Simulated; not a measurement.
**Hf17N12: single-point calculation (part 1 of 2)**

- system: Hf17N12 (defect cell, 29 atoms in the cell)
- method: DFT PBE, scalar-relativistic, plane waves, PAW, spin-polarised

The structure derives from a Materials Project entry. Figures and captions count atoms from 1; the log counts them from 0 in places.

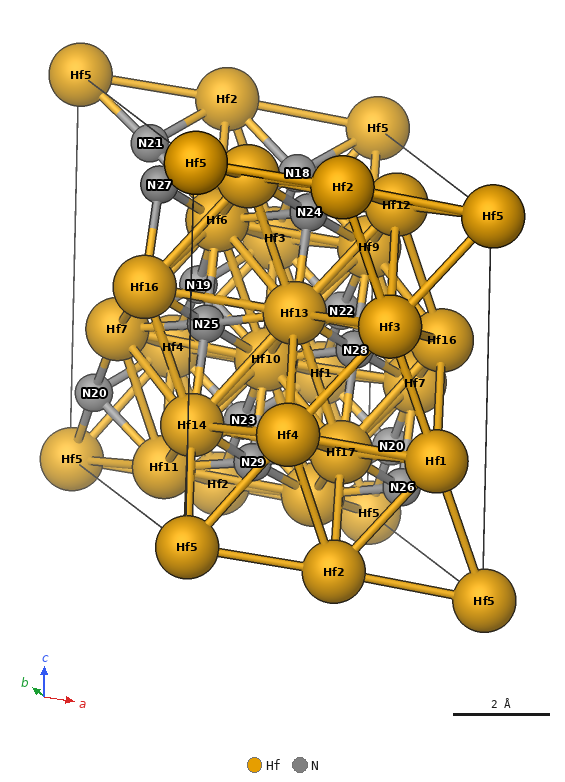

Fig. 1: The structure (ball-and-stick view of the cell of the calculation, seen slightly off an axis; atoms are numbered from 1 in the order of the input). An atom can appear more than once, as a periodic image.

**Input**
```yaml
crystal:
  lattice:
    - [-3.18806, -5.521881, 1.0e-06]
    - [0.0, 1.840627, -7.965282]
    - [7.97015, -2.760941, 0.0]
  atoms:
    - { symbol: Hf, position: [0.8341193564, -0.0030530519, 0.3358094474], spin: 0.2 }
    - { symbol: Hf, position: [0.4988197229, -0.0018465357, 0.0018500931], spin: 0.2 }
    - { symbol: Hf, position: [0.6676276417, -0.0046816729, 0.6637241744], spin: 0.2 }
    - { symbol: Hf, position: [0.3337777279, -0.0054742274, 0.3359146595], spin: 0.2 }
    - { symbol: Hf, position: [0.0054086196, -0.0029289665, -0.0030538053], spin: 0.2 }
    - { symbol: Hf, position: [0.3481498602, 0.6740955244, 0.7403632688], spin: 0.2 }
    - { symbol: Hf, position: [0.0200501891, 0.6709758344, 0.4122546745], spin: 0.2 }
    - { symbol: Hf, position: [0.6863592129, 0.6670993606, 0.0749789547] }
    - { symbol: Hf, position: [0.8580273081, 0.6734092005, 0.7415739022], spin: 0.2 }
    - { symbol: Hf, position: [0.517290947, 0.6624621433, 0.4044362644] }
    - { symbol: Hf, position: [0.1836305927, 0.6636592996, 0.0777050566] }
    - { symbol: Hf, position: [0.8120345135, 0.3309650595, 0.9240539776] }
    - { symbol: Hf, position: [0.4845949683, 0.3439363461, 0.593349864], spin: 0.2 }
    - { symbol: Hf, position: [0.1428563818, 0.3275304312, 0.2582485155] }
    - { symbol: Hf, position: [0.3148846244, 0.3391474096, 0.9268585359], spin: 0.2 }
    - { symbol: Hf, position: [0.9778450989, 0.3397559324, 0.5918582233], spin: 0.2 }
    - { symbol: Hf, position: [0.6438234021, 0.325275228, 0.2578683223] }
    - { symbol: "N", position: [0.6769771624, 0.8394745793, 0.8704248085] }
    - { symbol: "N", position: [0.3544844652, 0.8398235776, 0.5358166214], spin: 0.2 }
    - { symbol: "N", position: [0.0114743443, 0.8372152883, 0.2069796681] }
    - { symbol: "N", position: [0.1817748533, 0.8423203311, 0.8787557352], spin: 0.2 }
    - { symbol: "N", position: [0.8352742632, 0.8388440514, 0.5351201079], spin: 0.2 }
    - { symbol: "N", position: [0.5116851476, 0.8362824345, 0.2050102434] }
    - { symbol: "N", position: [0.5824284929, 0.4937388843, 0.8344098406] }
    - { symbol: "N", position: [0.2466659191, 0.4932361584, 0.4981900224] }
    - { symbol: "N", position: [0.9123772902, 0.4876899441, 0.1671802849] }
    - { symbol: "N", position: [0.0812376305, 0.4967984159, 0.8364192177] }
    - { symbol: "N", position: [0.7461621069, 0.4918201499, 0.5008950086] }
    - { symbol: "N", position: [0.4107685976, 0.4871687696, 0.1625526417] }
magnetization:
  spin_polarized: true
basis:
  ecutwfc: 420
  fft_grid_basis: typed
kpoints:
  mp_grid: { grid: [2, 2, 2] }
hamiltonian:
  xc: pbe
  pseudopotentials: { kind: paw }
scf:
  occupations: { method: gaussian, width: 0.05 }
output:
  forces: true
  stress: false
  eigenvalues: true
  bader: true
  write_density: true
  volumetric_format: npy
  populations: true
```

Machine: 4 threads of Intel Xeon @ 2.50GHz (Skylake/Cascade Lake), 32 GiB of memory available, shared host.

Command:
```bash
dft run input.yaml --threads 4 --pin off --max-ram 10240MiB --backend cpu --events-out ev --progress --plain --runs-dir out
```

**What the program printed**
```
Engine: dft, x86_64-unknown-linux-gnu
Pseudopotentials: kind: paw
Pseudopotential: Hf, paw, valence charge 26, recommended cutoff 420 eV (normal), Hf.paw
Pseudopotential: N, paw, valence charge 5, recommended cutoff 420 eV (normal), N.paw
Functional definition: PBE
  parameter kappa = 0.804
  parameter beta = 0.06672455060314922
  exchange = pbe_x(kappa = kappa, mu = beta*pi^2/3)
  correlation = pbe_c(beta = beta)
Crystal: 29 atoms, lattice volume = 420.665 Å³
Basis set: ecut = 420 eV, 8217 PW (Γ), exchange–correlation on 90×120×120 points (8 copies of the dense FFT grid, shifted against one another)
Bands: 303, of which v1, the nominal top of the filled ones, is band 251 counted from 1 (250 counted from 0)
Symmetry: 1 space group operations
Space group: P1 (ITA 1), of the structure as read, at distance tolerance 7.5e-5 Å
Magnetic group: BNS 1.1 (UNI 1), of the structure as read, at distance tolerance 7.5e-5 Å
k-points: 8
Non-local potential: Hf, projectors of the file, l = 0: 3, l = 1: 2, l = 2: 2, l = 3: 3
Non-local potential: N, projectors of the file, l = 0: 2, l = 1: 2, l = 2: 1
PAW form: soft (Blöchl's): semilocal exchange-correlation on the pseudo side does not see the compensation charge
PAW one-centre angular grid: Hf, 590 points (default); XC on 64 Gauss nodes
PAW one-centre angular grid: N, 110 points (default); XC on 64 Gauss nodes
Initial density: superposition of atomic densities (chi_scale 0.1, normalization cell, long waves kept (reshape's long-wave potential 0.89 eV rms))
Starting moments: Σ|m| = 2.8 μB on 14 of 29 sites
Initial wavefunctions: pseudopotential atomic-orbital guess
Functional: x = pbe(κ = 0.804, μ = 0.2195149727645171), c = pbe(β = 0.06672455060314922)
SCF iter   1: F=—  HF=-271924.629643 eV  |F-HF|=—  |Δ(HF+E_count)|=         —  Δρ=4.13e-2 (↑4.13e-2 ↓3.83e-2)  dr2=2.00e2  dr2_m=1.04e-1  M=0.271 μB ∫|m|=0.413 μB  β_m=0.30  ethr=3.10e-3  ⟨swp⟩=5.2  Hψ=13888  notcnv=0  defer=252
Mixer restart at iter 1: flushing history
preconditioner: auto → Kerker (q_TF=auto, 2.810 Å⁻¹)  [metal: Δε(μ)=0.017 eV  Ē_g=17.708 eV  σ=0.050 eV  W_gap=0.19  n_scr=158 (ndim 8)  ℏωp=39.2 eV  f_vac=0.019  D(μ)=10.42/eV (n_scr^D=68)]
spin=Collinear: Kerker preconditioning applied to the charge; magnetization (m = ρ↑ − ρ↓) channel mixes plain (no charge-response kernel on spin).
SCF iter   2: F=—  HF=-271917.505355 eV  |F-HF|=—  |Δ(HF+E_count)|=    7.12e0  Δρ=3.01e-2 (↑3.01e-2 ↓2.86e-2)  dr2=1.30e2  dr2_m=5.44e-2  M=0.246 μB ∫|m|=0.362 μB  β_m=0.65  ethr=3.10e-3  ⟨swp⟩=2.0  Hψ=5679  notcnv=0  defer=724
SCF iter   3: F=—  HF=-271908.207451 eV  |F-HF|=—  |Δ(HF+E_count)|=    9.30e0  Δρ=9.69e-3 (↑9.69e-3 ↓9.60e-3)  dr2=6.02e0  dr2_m=6.84e-4  M=0.043 μB ∫|m|=0.122 μB  β_m=0.62  ethr=3.10e-3  ⟨swp⟩=3.0  Hψ=8066  notcnv=0  defer=724
SCF iter   4: F=—  HF=-271907.719353 eV  |F-HF|=—  |Δ(HF+E_count)|=   4.88e-1  Δρ=6.90e-3 (↑6.90e-3 ↓6.82e-3)  dr2=1.40e0  dr2_m=6.16e-4  M=0.014 μB ∫|m|=0.100 μB  β_m=0.60  ethr=1.20e-3  ⟨swp⟩=2.7  Hψ=9740  notcnv=0  defer=711
SCF iter   5: F=—  HF=-271907.954272 eV  |F-HF|=—  |Δ(HF+E_count)|=   2.35e-1  Δρ=3.64e-3 (↑3.64e-3 ↓3.62e-3)  dr2=4.77e-1  dr2_m=7.52e-5  M=0.019 μB ∫|m|=0.073 μB  β_m=0.80  ethr=2.79e-4  ⟨swp⟩=2.0  Hψ=7705  notcnv=0  defer=711
SCF iter   6: F=—  HF=-271907.965689 eV  |F-HF|=—  |Δ(HF+E_count)|=   1.14e-2  Δρ=1.89e-3 (↑1.89e-3 ↓1.87e-3)  dr2=1.15e-1  dr2_m=1.79e-5  M=0.016 μB ∫|m|=0.051 μB  β_m=0.76  ethr=9.51e-5  ⟨swp⟩=2.0  Hψ=7769  notcnv=0  defer=711
SCF iter   7: F=—  HF=-271907.940606 eV  |F-HF|=—  |Δ(HF+E_count)|=   2.51e-2  Δρ=7.59e-4 (↑7.51e-4 ↓7.59e-4)  dr2=2.21e-2  dr2_m=4.42e-6  M=0.012 μB ∫|m|=0.038 μB  β_m=0.74  ethr=2.29e-5  ⟨swp⟩=2.0  Hψ=7931  notcnv=0  defer=711
SCF iter   8: F=—  HF=-271907.941207 eV  |F-HF|=—  |Δ(HF+E_count)|=   6.01e-4  Δρ=4.06e-4 (↑3.99e-4 ↓4.06e-4)  dr2=8.03e-3  dr2_m=1.88e-6  M=0.009 μB ∫|m|=0.031 μB  β_m=0.72  ethr=4.40e-6  ⟨swp⟩=2.5  Hψ=9542  notcnv=0  defer=705
SCF iter   9: F=—  HF=-271907.940694 eV  |F-HF|=—  |Δ(HF+E_count)|=   5.14e-4  Δρ=2.44e-4 (↑2.41e-4 ↓2.44e-4)  dr2=3.47e-3  dr2_m=1.15e-6  M=0.008 μB ∫|m|=0.026 μB  β_m=0.76  ethr=1.60e-6  ⟨swp⟩=2.1  Hψ=8797  notcnv=0  defer=705
SCF iter  10: F=—  HF=-271907.940559 eV  |F-HF|=—  |Δ(HF+E_count)|=   1.35e-4  Δρ=1.47e-4 (↑1.47e-4 ↓1.45e-4)  dr2=1.75e-3  dr2_m=4.78e-7  M=0.006 μB ∫|m|=0.020 μB  β_m=0.88  ethr=6.91e-7  ⟨swp⟩=2.1  Hψ=8855  notcnv=0  defer=705
SCF iter  11: F=—  HF=-271907.940659 eV  |F-HF|=—  |Δ(HF+E_count)|=   1.00e-4  Δρ=7.23e-5 (↑7.15e-5 ↓7.23e-5)  dr2=3.96e-4  dr2_m=2.17e-7  M=0.004 μB ∫|m|=0.014 μB  β_m=0.94  ethr=3.48e-7  ⟨swp⟩=2.0  Hψ=7626  notcnv=0  defer=705
SCF iter  12: F=—  HF=-271907.940727 eV  |F-HF|=—  |Δ(HF+E_count)|=   6.83e-5  Δρ=4.79e-5 (↑4.76e-5 ↓4.79e-5)  dr2=1.07e-4  dr2_m=9.80e-8  M=0.003 μB ∫|m|=0.010 μB  β_m=0.77  ethr=7.88e-8  ⟨swp⟩=2.0  Hψ=7637  notcnv=0  defer=705
SCF iter  13: F=—  HF=-271907.940699 eV  |F-HF|=—  |Δ(HF+E_count)|=   2.78e-5  Δρ=2.94e-5 (↑2.93e-5 ↓2.94e-5)  dr2=3.86e-5  dr2_m=6.42e-8  M=0.002 μB ∫|m|=0.008 μB  β_m=0.72  ethr=2.13e-8  ⟨swp⟩=2.1  Hψ=8875  notcnv=0  defer=705
SCF iter  14: F=—  HF=-271907.940700 eV  |F-HF|=—  |Δ(HF+E_count)|=   4.03e-7  Δρ=1.57e-5 (↑1.57e-5 ↓1.52e-5)  dr2=9.44e-6  dr2_m=3.72e-8  M=0.001 μB ∫|m|=0.006 μB  β_m=0.64  ethr=7.69e-9  ⟨swp⟩=2.1  Hψ=8871  notcnv=0  defer=705
SCF iter  15: F=—  HF=-271907.940699 eV  |F-HF|=—  |Δ(HF+E_count)|=   8.79e-7  Δρ=9.54e-6 (↑9.54e-6 ↓8.63e-6)  dr2=3.01e-6  dr2_m=2.51e-8  M=0.001 μB ∫|m|=0.005 μB  β_m=0.71  ethr=1.88e-9  ⟨swp⟩=2.1  Hψ=8855  notcnv=0  defer=705
SCF iter  16: F=—  HF=-271907.940699 eV  |F-HF|=—  |Δ(HF+E_count)|=   4.93e-7  Δρ=5.39e-6 (↑5.39e-6 ↓5.34e-6)  dr2=9.46e-7  dr2_m=1.72e-8  M=0.001 μB ∫|m|=0.004 μB  β_m=0.77  ethr=6.00e-10  ⟨swp⟩=2.1  Hψ=8775  notcnv=0  defer=705
SCF iter  17: F=—  HF=-271907.940700 eV  |F-HF|=—  |Δ(HF+E_count)|=   1.25e-7  Δρ=3.17e-6 (↑2.58e-6 ↓3.17e-6)  dr2=2.73e-7  dr2_m=1.12e-8  M=0.001 μB ∫|m|=0.003 μB  β_m=0.88  ethr=1.88e-10  ⟨swp⟩=2.1  Hψ=7748  notcnv=0  defer=705
SCF iter  18: F=—  HF=-271907.940700 eV  |F-HF|=—  |Δ(HF+E_count)|=   8.13e-8  Δρ=1.79e-6 (↑1.65e-6 ↓1.79e-6)  dr2=4.51e-8  dr2_m=6.99e-9  M=0.001 μB ∫|m|=0.003 μB  β_m=0.94  ethr=5.43e-11  ⟨swp⟩=2.1  Hψ=8450  notcnv=0  defer=705
SCF iter  19: F=—  HF=-271907.940700 eV  |F-HF|=—  |Δ(HF+E_count)|=   6.92e-8  Δρ=1.30e-6 (↑1.30e-6 ↓1.20e-6)  dr2=1.51e-8  dr2_m=4.00e-9  M=0.000 μB ∫|m|=0.002 μB  β_m=0.81  ethr=8.98e-12  ⟨swp⟩=3.1  Hψ=11477  notcnv=0  defer=705
SCF iter  20: F=—  HF=-271907.940700 eV  |F-HF|=—  |Δ(HF+E_count)|=   5.01e-9  Δρ=1.09e-6 (↑1.09e-6 ↓8.72e-7)  dr2=1.47e-8  dr2_m=2.74e-9  M=0.000 μB ∫|m|=0.002 μB  β_m=0.90  ethr=3.01e-12  ⟨swp⟩=11.1  Hψ=28119  notcnv=0
SCF iter  21: F=—  HF=-271907.940700 eV  |F-HF|=—  |Δ(HF+E_count)|=   2.21e-8  Δρ=7.29e-7 (↑6.85e-7 ↓7.29e-7)  dr2=2.88e-9  dr2_m=1.59e-9  M=0.000 μB ∫|m|=0.001 μB  β_m=0.90  ethr=2.93e-12  ⟨swp⟩=4.4  Hψ=14631  notcnv=0
SCF iter  22: F=—  HF=-271907.940700 eV  |F-HF|=—  |Δ(HF+E_count)|=   1.40e-8  Δρ=5.87e-7 (↑4.91e-7 ↓5.87e-7)  dr2=2.42e-9  dr2_m=8.95e-10  M=0.000 μB ∫|m|=0.001 μB  β_m=0.80  ethr=1.00e-12  ⟨swp⟩=4.6  Hψ=14550  notcnv=0
SCF iter  23: F=—  HF=-271907.940700 eV  |F-HF|=—  |Δ(HF+E_count)|=   6.17e-9  Δρ=4.31e-7 (↑3.93e-7 ↓4.31e-7)  dr2=1.62e-9  dr2_m=5.32e-10  M=0.000 μB ∫|m|=0.001 μB  β_m=0.80  ethr=1.00e-12  ⟨swp⟩=4.4  Hψ=12985  notcnv=0
SCF iter  24: F=-271907.940700 eV  HF=-271907.940700 eV  |F-HF|=1.75e-10  |Δ(HF+E_count)|=   4.31e-9  Δρ=3.03e-7 (↑3.03e-7 ↓3.02e-7)  dr2=6.42e-10  dr2_m=3.01e-10  M=0.000 μB ∫|m|=0.001 μB  ethr=1.00e-12  ⟨swp⟩=4.1  Hψ=12138  notcnv=0
SCF 1 converged in 24 iterations: F = -271907.940700 eV  dr2 = 6.42e-10
  greatest PAW one-centre occupation: 0.998 electrons in one spin orbital (limit 2), on the Hf atom at site 16 (counted from 0), in its partial waves of l = 0
```

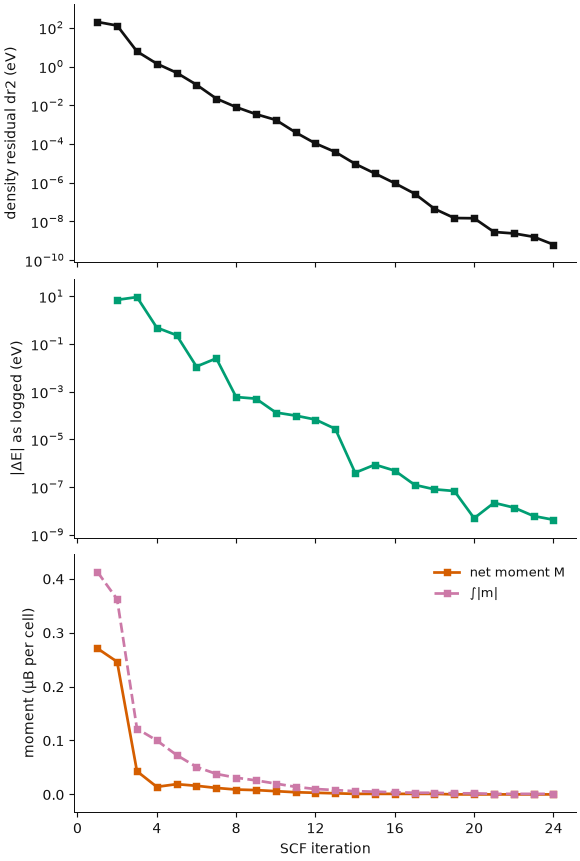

Fig. 2: Convergence of the self-consistent field: density residual dr2, size of the energy change and magnetic moment against the SCF iteration. The residual falls at every step. The net moment goes from 0.3 to 0.0 μB per cell, and ∫|m| falls to zero.

```
WARN: the starting moments were not kept: the SCF closed with an absolute magnetisation of 5.9e-4 μB, where they sum to 2.8 μB in size (14 sites). That is at most 0.1 of that sum. Measured as dr2_m measures the in/out step, that magnetisation stands 9.3e-9 eV from none, at or under the dr2_threshold of 1.0e-7 eV: it is no larger than a step whose dr2_m would equal this threshold. The system may hold no moment; this SCF shows only that its start led to no more than that. To try another start: raise the starting moments (crystal.atoms[].spin, magnetization.per_species, magnetization.initial_magnetization, or on a non-collinear deck that types none of these the spinor_matrix: blocks that start its atoms; where the total moment is fixed, keep their sum and leave initial_magnetization as it is; typed ones take the place of any that the run laid by itself, positive ones on a crystal's lanthanoids without a Hubbard term where scf.initial_density.shell_occupations: [] is typed) or, if the notice of its spin-set hold's release reads "site moments contracting" or "site moments show no strong build", lengthen the hold (scf.mixing.spin_hold: { on: { confirm: 4 } }). Each may lead to a state that holds a moment. A second SCF, from the converged charge density, with the starting moments and any scf.initial_density.shell_occupations laid on it anew, would have followed, and was not run: the deck does not ask for one (magnetization.retry_lost_moments is false, the default). To let it run, set magnetization.retry_lost_moments: true and run the deck again, where that key's refused combinations let it; where memory then withholds it, that run's warning says so.
SCF converged after 24 iterations
Magnetization: 0.0001 μB (251.0000 up, 251.0000 down)
Absolute magnetization: 0.0006 μB (∫|ρ↑−ρ↓|, with the PAW one-centre terms)
Spin contamination: 0.0000 ħ² per cell (⟨S²⟩ above its minimum at these occupations)
Per-site moments (μB) at R_I (Å): [(1.5570459008601346e-5, 0.9052688351336263), (-9.485524134696841e-6, 0.9032678190505471), (1.7191670485400777e-5, 0.8964306079760781), (2.366332689006997e-6, 0.8995233917884353), (-1.0278386309854659e-5, 0.889657235977867), (-1.213667490879739e-6, 0.9373388823741878), (-1.1529726942819841e-7, 0.939553866836543), (-1.1316543849906241e-6, 0.9402073317479197), (-9.098440118912858e-7, 0.9416241411434405), (2.4768763485438383e-7, 0.9393733443354387), (-3.2935541868026706e-6, 0.9379624182349224), (-5.458610308647055e-7, 0.9201081046478745), (-1.2320680224507688e-6, 0.8938528807923382), (-4.4191582895616307e-7, 0.9164512131806418), (-1.7197710426925087e-5, 0.8931289677305922), (1.8261264379955798e-5, 0.8985203513306833), (2.031750696905588e-6, 0.9259063972684811), (-1.0517023817681071e-6, 0.9209219636722071), (-9.119852673550877e-8, 0.8995233917884353), (-1.5132149406540079e-6, 0.920378447630889), (6.829117227333875e-7, 0.889657235977867), (-8.62853580139666e-7, 0.8964306079760781), (8.068516190609008e-7, 0.9237275483780599), (6.5436503491502974e-6, 0.911137687392978), (3.0526916163322066e-7, 0.9076628191206282), (7.963776195870941e-7, 0.9164512131806418), (-3.6031959833821566e-7, 0.9155748504381935), (1.4015646570112188e-6, 0.8938528807923382), (1.255015330413239e-7, 0.8931289677305922)]
Free energy (F): -271907.940700 eV
Harris-Foulkes:  -271907.940700 eV  (|F-HF|=1.75e-10)
Internal energy: -271907.918942 eV  (E = F + TS)
E sigma→0 (E₀):  -271907.929821 eV
Entropy (-TS):   -0.021758 eV (-0.750 meV/atom)
Fermi energy:    20.294602 eV
--- Per-component energies (eV) ---
  E_band       = 1303.450439
  E_kinetic    = 8767.412308
  E_local      = -91294.939805  (includes V_loc(G=0)·N_el)
  E_nonlocal   = -20604.566623
  E_hartree    = 42958.435259
  E_xc         = -5828.589862
  E_vxc        = -5453.111692  (∫ρ·V_xc dr)
  E_paw        = -119291.149671  (= ΣΔE_a)
  E_vpaw       = 23971.782472  (= ΣTr[D̂ρ^β])
  E_aug_tail   = 0.001112  (compensation charges beyond the density's cutoff)
  E_ewald      = -86614.521659
  E_smearing   = -0.021758  (= −TS)
  E_closure    = -0.000000  (closes the sum)
  Σ components = -271907.940700   (vs F -271907.940700, Δ=0.00e0)
--- Forces (eV/Å), atoms counted from 1 ---
  atom   1  Hf     0.00175186     0.00628206     0.00325675
  atom   2  Hf    -0.01446101     0.02649714    -0.01111209
  atom   3  Hf     0.00749352     0.00168738     0.01646715
  atom   4  Hf     0.00783336     0.01204774     0.01457753
  atom   5  Hf     0.01617548     0.01596726    -0.01190160
  atom   6  Hf     0.00051702     0.00658883     0.01285670
  atom   7  Hf     0.01450766     0.00693953     0.00032960
  atom   8  Hf     0.00311711    -0.00061979     0.01025422
  atom   9  Hf    -0.01292917     0.01173420    -0.00731915
  atom  10  Hf    -0.00279972    -0.01041318    -0.01236806
  atom  11  Hf     0.00478493    -0.01973051    -0.01104190
  atom  12  Hf    -0.00040061     0.00157308     0.00671407
  atom  13  Hf    -0.00251821    -0.02401842     0.01088922
  atom  14  Hf     0.01208610    -0.00522638     0.01289497
  atom  15  Hf    -0.00948274     0.00946775    -0.00263534
  atom  16  Hf    -0.01903163    -0.01530687    -0.03045327
  atom  17  Hf    -0.01709723    -0.00221058    -0.02305125
  atom  18  N      0.01176590    -0.00576331     0.00328881
  atom  19  N      0.00015963     0.00019869    -0.00556452
  atom  20  N     -0.00663776     0.00629289    -0.01216422
  atom  21  N      0.00698803    -0.00395747    -0.00579304
  atom  22  N     -0.00710258     0.00115874     0.00624462
  atom  23  N      0.00103301    -0.01588348     0.01533224
  atom  24  N      0.00312427    -0.01394840    -0.00390453
  atom  25  N     -0.02308250    -0.00158081     0.01058900
  atom  26  N      0.01499618     0.01452028    -0.01118477
  atom  27  N      0.00352777    -0.00970562     0.00571682
  atom  28  N      0.01036693     0.01012640     0.00285144
  atom  29  N     -0.00468516    -0.00272135     0.01626180
  max |Σ_I F_I| component: 3.12e-5 eV/Å
--- Band table (eV; the first three rows and the last of 16) ---
```

The run behind this (29 atoms in its input) took 3.8 min of wall time on 4 threads of Intel Xeon Platinum 8259CL (Skylake/Cascade Lake). The machine was shared, and the program was a development build.
